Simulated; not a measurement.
A periodic structure is given below.

```yaml
crystal:
  lattice:
    - [5.90714, 0.00000, 0.00000]
    - [0.00000, 5.90714, 0.00000]
    - [0.00000, 0.00000, 5.90714]
  atoms:
    - { symbol: In, position: [0.00000, 0.00000, 0.00000] }
    - { symbol: P, position: [0.25000, 0.75000, 0.25000] }
    - { symbol: In, position: [0.00000, 0.50000, 0.50000] }
    - { symbol: P, position: [0.25000, 0.25000, 0.75000] }
    - { symbol: In, position: [0.50000, 0.00000, 0.50000] }
    - { symbol: P, position: [0.75000, 0.75000, 0.75000] }
    - { symbol: In, position: [0.50000, 0.50000, 0.00000] }
    - { symbol: P, position: [0.75000, 0.25000, 0.25000] }
```

What would you see if this were drawn?

The formula is InP. The lattice is face-centred cubic and the space group F-43m (No. 216). This arrangement goes by the name zinc blende (sphalerite type). Counting shared atoms by their share gives 4 In, 4 P, or 8 atoms. The polyhedra are InP4 tetrahedra; they share corners. Each In atom has four P in a tetrahedral arrangement at 2.56 Å around it. P bonds to four In in a tetrahedral arrangement at 2.56 Å. The bonds build a three-dimensional framework.

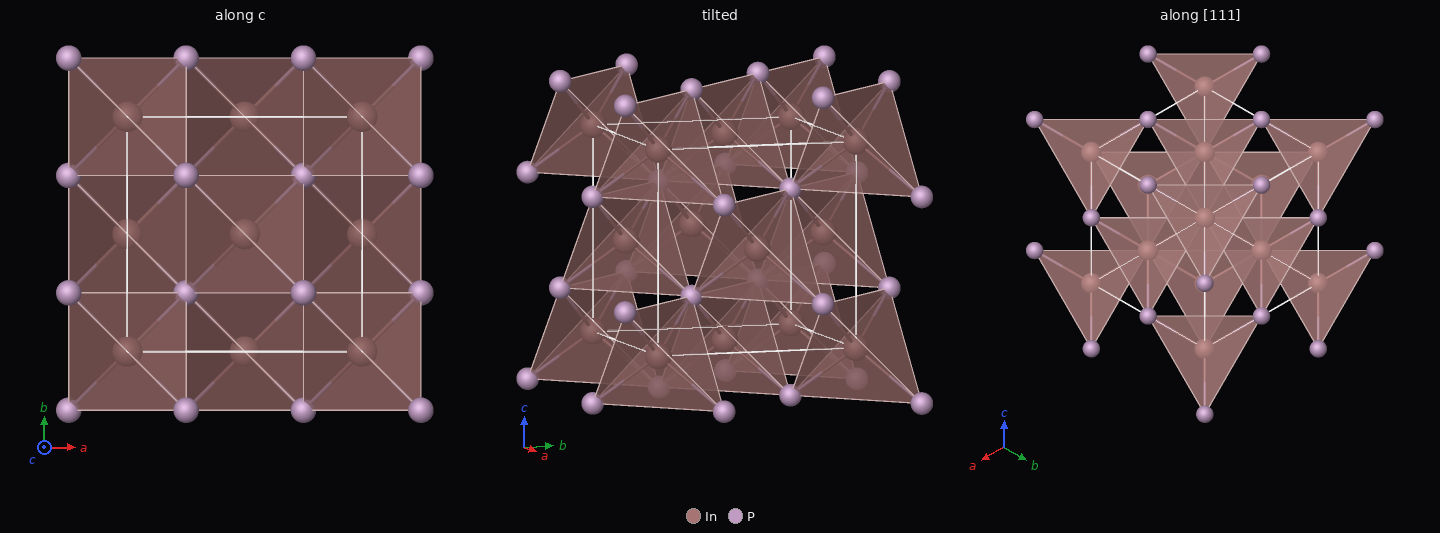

Shown here is a polyhedral view of the crystal, taken along the c axis, slightly off an axis and along [111]. Atoms at the boundary of the conventional unit cell (the box) are drawn once for each face, edge or corner they touch. A few atoms beyond the faces are included.

Its origin is a structure as deposited in the Crystallography Open Database. Earlier steps of the study may have refined or changed the cell and positions. A calculation with the program used it as input.

The r2SCAN single point behind this (8 atoms in its input) took 26 s on one thread of Intel Xeon at 2.5 GHz (Skylake/Cascade Lake), with a peak memory of 0.76 GiB. The command was `dft run input.yaml --threads 1 --pin off --max-ram 2560MiB --backend cpu --events-out ev --progress --plain --runs-dir out`. The host was shared, so the time is rough. The program was a development build.
